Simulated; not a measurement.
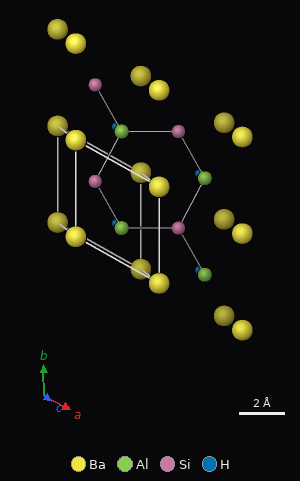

Energy scan for a crystal of BaAlSiH (P3m1), in which the cell is strained equally along x and y, with the atoms kept at their fractional coordinates. x, y and z are the Cartesian axes of the input. The picture shows the reference cell. A ball-and-stick model of the cell of the calculation, repeated 2 × 2 × 1 with one cell outlined, seen along the c axis, with a slight tilt.

Level of theory: DFT PBEsol, scalar-relativistic, plane waves, PAW. (plane-wave cutoff 420 eV; k-point mesh 9 × 9 × 6; occupations gaussian; smearing width 0.05 eV; no spin polarisation). Energies (free energies at the smearing named) are counted from the cell as listed in its source, which wasn't relaxed.

```
Ba Al Si H
1.0
     4.33423    0.00000    0.00000
    -2.16711    3.75355    0.00000
     0.00000    0.00000    5.26255
Ba Al Si H
1 1 1 1
Direct
  0.00000 0.00000 0.00044
  0.66667 0.33333 0.46525
  0.33333 0.66667 0.54231
  0.66667 0.33333 0.13491
```

Question: What energies does the calculation give (the strain: −0.1500, −0.1125, −0.0750, −0.0375, 0.0000, 0.0375, 0.0750, 0.1125, 0.1500)?

Answer:
| strain | energy change (meV/atom) |
| --- | --- |
| −0.1500 | 588 |
| −0.1125 | 277 |
| −0.0750 | 94 |
| −0.0375 | 9 |
| 0.0000 | 0 |
| 0.0375 | 46 |
| 0.0750 | 131 |
| 0.1125 | 243 |
| 0.1500 | 373 |

Of the computed points the lowest is at the strain 0.00, 0 meV/atom. At the ends of the scan the energy is 588 meV/atom (−0.15) and 373 meV/atom (0.15). The unrelaxed reference is under a pressure of −2.2 GPa, which tilts the curve. The distortion keeps the space group P3m1. At the strain −0.15 the cell of the drawing goes a 4.334 → 3.684 Å, b 4.334 → 3.684 Å. The band gap on the mesh, 0.68 eV in the reference, closes at −0.15, 0.15.

As a plot:

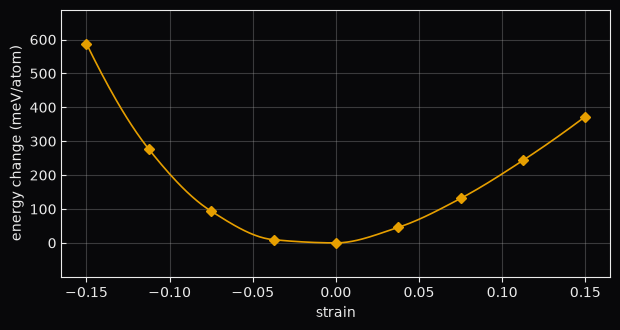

Run times: 9 of the runs behind this (PBEsol single point; inputs of 4 atoms) took 6.8 to 10 s of wall time each (median 9.2 s), on one thread (processor not recorded). The program was a development build.
